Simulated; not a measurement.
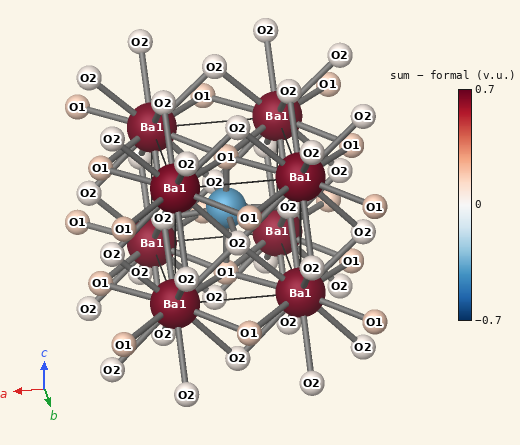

Atoms of BaTiO$_{3}$ (P4mm) coloured by their computed bond-valence sum less the size of their formal valence (view from a free direction).

Bond valence s = exp((R0 − d)/b), R0 fitted to published crystal structures with b = 0.37 Å, summed over all anions within 5 Å; R0 in Å: Ba2+–O 2.279; Ti4+–O 1.801.

Source of the atomic positions: a calculation's input that goes back to an entry of the Crystallography Open Database (an earlier step may have relaxed or displaced it).

```
Ba Ti O
1.0
     3.97237    0.00000    0.00000
     0.00000    3.97237    0.00000
     0.00000    0.00000    4.11223
Ba Ti O
1 1 3
Direct
  0.00000 0.00000 0.00436
  0.50000 0.50000 0.52247
  0.50000 0.50000 0.96545
  0.00000 0.50000 0.48236
  0.50000 0.00000 0.48236
```

Site labels: Ba1 at 0.000, 0.000, 0.004; Ti1 at 0.500, 0.500, 0.522; O1 at 0.500, 0.500, 0.965; O2 at 0.000, 0.500, 0.482.

**Which site departs most from its formal valence?**

Ba1, whose sum is 2.65 against 2: by this sum it is overbonded.

**Give the sums of all sites.**

```
site              x, y, z  formal valence  bond-valence sum  difference
 Ba1  0.000, 0.000, 0.004              +2              2.65        0.65
 Ti1  0.500, 0.500, 0.522              +4              3.61       -0.39
  O1  0.500, 0.500, 0.965              −2              2.17        0.17
  O2  0.000, 0.500, 0.482              −2              2.05        0.05
```

**Is the structure strained by this measure?**

The global instability index (root mean square of the differences over all atoms) is 0.35 v.u.: above 0.2, which by the usual rule of thumb marks a strained structure, or a parameter that doesn't suit the bond. The cell was not relaxed for this table, and a volume that is off by a few per cent shifts all sums together.

Timing: the PBE dynamics run behind this (20 atoms in its input) took 1.9 min (wall time) on 4 threads of Arm Neoverse V2, with a peak memory of 1.1 GiB. The command was `dft run input.yaml --threads 4 --pin off --max-ram 5529MiB --backend cpu --events-out ev --progress --plain --runs-dir out`. The host was shared, so the time is rough. The program was a development build.
